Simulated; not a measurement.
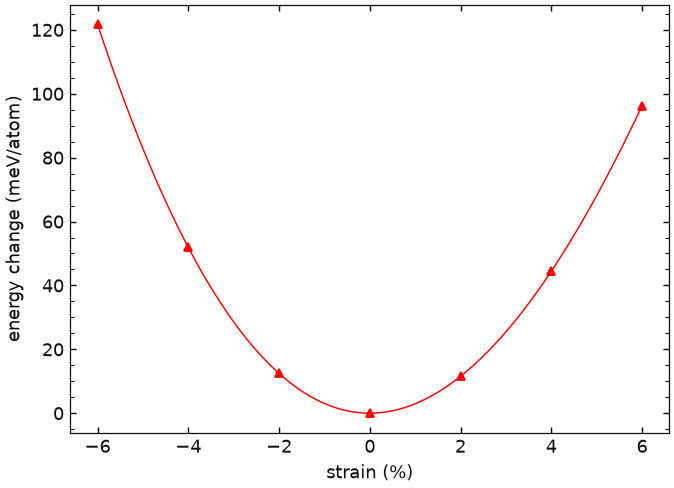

Plotted: energy change against strain.

How it was computed, with an electronic-structure code: energy, stress and cell of a relaxed crystal along a series of strains, atoms and what the cell freedom names relaxed within the symmetry; stress is positive in compression; plane waves with PAW datasets, Γ-centred k mesh; energies extrapolated to zero smearing. Level: PBE, no spin polarisation.

> For which of these solids was it computed?
A. MoS₂, P6_3/mmc (No. 194), 21.7 Å³/atom, strain kind biaxial ab
B. MgCu₂, Fd-3m (No. 227), 14.6 Å³/atom, strain kind biaxial ab
C. CsCaF₃, Pm-3m (No. 221), 19.2 Å³/atom, strain kind shear ca

A, MoS₂: energy change from 0 meV/atom to 122 meV/atom. The others give: CsCaF₃, energy change from 0.00 meV/atom to 20.28 meV/atom; MgCu₂, energy change from 0.00 meV/atom to 15.96 meV/atom.

For MoS₂, limits of the calculation: a crossing between the sampled k points may be missed; weakly bound, no dispersion correction.

Timing: 20 timed runs behind this (inputs of 5 to 6 atoms) took 2.1 s to 1.8 min of wall time each (median 40 s), on one thread of various Intel Xeon processors. The hosts were shared, and the program was a development build.
